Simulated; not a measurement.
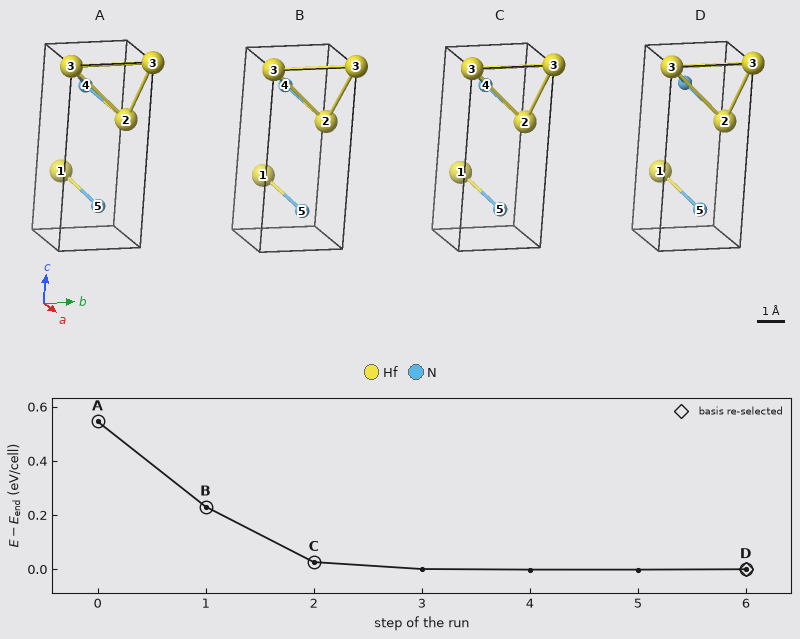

Frames of a relaxation of a crystal of Hf3N2 (set up in P1), marked on the history of the run. The picture is a ball-and-stick view of the cell of the calculation, reduced to other axes, seen slightly off an axis. Lengths and directions refer to the drawn axes.

Case: cure: more steps.

Theory: DFT PBEsol, scalar-relativistic, plane waves, PAW. (plane-wave cutoff 420 eV; k-point mesh 6 × 6 × 6; occupations gaussian; smearing width 0.1 eV; no spin polarisation; cell and atoms relaxed; force threshold 0.005 eV/Å; at most 100 steps)

Describe the path.

The atom that moves furthest relative to the cell is N4 (0.17 Å roughly along [−3 0 1]). By element the largest moves are N 0.17 Å, Hf 0.12 Å. The drawn cell changes as follows: a = b 3.199 → 3.193 Å (−0.2 %), c 7.972 → 7.924 Å (−0.6 %); the volume changes by −1.0 %. Among the contacts that change: Hf3–N5 2.467 → 2.248 Å, Hf3–N4 2.434 → 2.248 Å, Hf3–N4 (another image) 2.097 → 2.248 Å, Hf1–N5 2.120 → 2.259 Å. Bond angles that change, for instance: Hf1–N5–Hf3 170.1° → 179.6°, Hf2–N4–Hf3 171.3° → 179.6°, Hf2–N4–Hf3 82.3° → 89.8°. The space group (tolerance 0.01 Å) goes from P1 (No. 1) to R-3m (No. 166). Over 5 accepted moves (6 points after the start) the energy falls by 0.546 eV per cell of the calculation. The largest force component goes from 2.1 to 0.00079 eV/Å. Pressure: 1.38 GPa at the start and −0.03 GPa at the end. The SCF was repeated once at an unchanged geometry on a basis and grid sized afresh for the cell, which shifted the energy by 1.4 meV per cell of the calculation at most. Energy changes below include the shifts from bases selected anew. From step 0 to 1: N4 moves most (0.20 Å), volume −1.2 %, energy −0.315 eV per cell of the calculation. From step 1 to 2: Hf atoms move most (0.14 Å), volume +0.7 %, energy −0.205 eV per cell of the calculation. From step 2 to 6: Hf2 moves most (0.03 Å), volume −0.5 %, energy −26.6 meV per cell of the calculation.

| step | E − E(0), meV/atom | largest force component, eV/Å | pressure, GPa | volume, Å³/atom | note |
| --- | --- | --- | --- | --- | --- |
| 0 | 0.00 | 2.1121 | 1.38 | 13.744 |  |
| 1 | -62.92 | 1.4882 | 3.48 | 13.574 |  |
| 2 | -103.87 | 0.3458 | -0.56 | 13.670 |  |
| 3 | -109.02 | 0.1391 | -0.24 | 13.629 |  |
| 4 | -109.45 | 0.0119 | -0.03 | 13.607 |  |
| 5 | -109.46 | 0.0007 | 0.00 | 13.605 |  |
| 6 | -109.18 | 0.0008 | -0.03 | 13.605 | same geometry, new basis |

Timing: the PBEsol cell relaxation behind this (5 atoms in its input) took 3 min on one thread of virtual AMD Turin (Zen 5), with a peak memory of 0.6 GiB. Launch command: `dft run input.yaml --threads 1 --pin off --max-ram 2560MiB --backend cpu --events-out ev --progress --plain --runs-dir out`. The host was shared with other jobs. The program was a development build.
